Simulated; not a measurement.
Input file:

```
crystal:
  lattice:
    - [1.9028355207, 1.0986026001, 6.3113332282]
    - [-1.9028355207, 1.0986026001, 6.3113332282]
    - [0.0, -2.1972052002, 6.3113332282]
  atoms:
    - { symbol: Sr, position: [0.7615190005, 0.7615190005, 0.7615190005] }
    - { symbol: Sr, position: [0.2384809995, 0.2384809995, 0.2384809995] }
    - { symbol: H, position: [0.0, 0.0, 0.0] }
    - { symbol: "N", position: [0.5, 0.5, 0.5] }
kpoints:
  mp_grid: { grid: [8, 8, 8] }
  band_path:
    path:
      - [[0.0, 0.0, 0.0], [0.5, 0.5, 0.5], [0.8131335010124, 0.1868664989876, 0.5]]
      - [[0.5, -0.1868664989876, 0.1868664989876], [0.5, 5.3956866167e-17, 5.3956866167e-17], [0.0, 0.0, 0.0], [0.3434332494938, -0.3434332494938, 2.28448846635e-18]]
      - [[0.6565667505062, 3.72347394126e-17, 0.3434332494938], [0.5, -3.344425350881e-17, 0.5], [0.0, 0.0, 0.0]]
    npoints: 10
hamiltonian:
  xc: pbe
scf:
  occupations: { method: fermi_dirac, width: 0.02 }
  n_extra_bands: 5
output:
  forces: true
  stress: true
  eigenvalues: true
  write_density: true
  write_potential: true
  elf: true
  volumetric_format: npy
```

Launched as:

```sh
dft run input.yaml --threads 2 --pin off --max-ram 2211MiB --backend cpu --events-out ev --progress --plain --runs-dir out
```

Below, planes, directions and counts refer to the conventional cell (a = 3.81 Å, b = 3.81 Å, c = 18.93 Å, α = 90.00°, β = 90.00°, γ = 120.00°).

Space group R-3m; a structure from a database of computed crystals, not necessarily the ambient phase; started from the database structure prototype, which need not be the ambient phase.

Theory: DFT, PBE, plane waves, PAW.

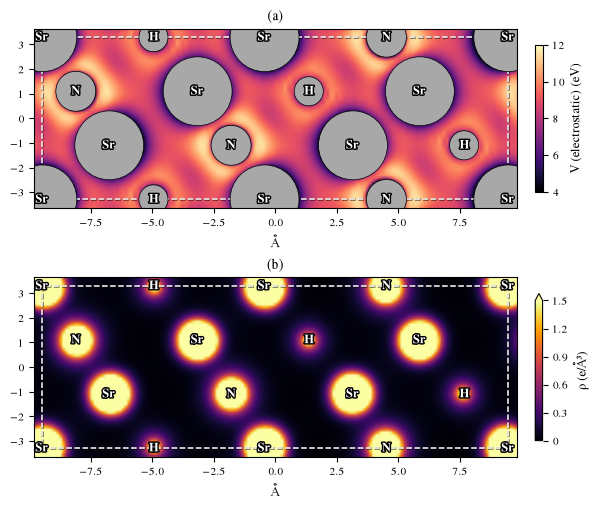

Sr2HN. (a) electrostatic potential (local pseudopotential plus Hartree) felt by an electron; (b) valence charge density (pseudo) on the (110) plane of the conventional cell. Grey discs cover the atomic cores in the potential map.

Core electrons are frozen (PAW), and the valence fields are smoothed inside the atomic spheres.

Q: What does the map show?

A: The plane passes through Sr, H and N nuclei. Sr–N (2.58 Å): ρ is about 0.26 e/Å³ halfway. Sr–H (2.84 Å): the density is about 0.11 e/Å³ at the midpoint. Between the atoms the lowest density in this plane is 0.02 e/Å³. Outside the cores the potential energy rises away from the atoms and is highest about 1.2 Å from the nearest atoms; its zero is arbitrary.

Q: Metal or insulator at this level of theory?

A: It is gapped, with a Kohn–Sham gap of 1.8 eV on the k-point mesh (the band edges may lie off the mesh, which would make the gap smaller).

Cost: the PBE band structure behind this (4 atoms in its input) took 4.8 s of wall time on 2 threads of Arm Neoverse V1, with a peak memory of 0.37 GiB. The host was shared, and the program was a development build.
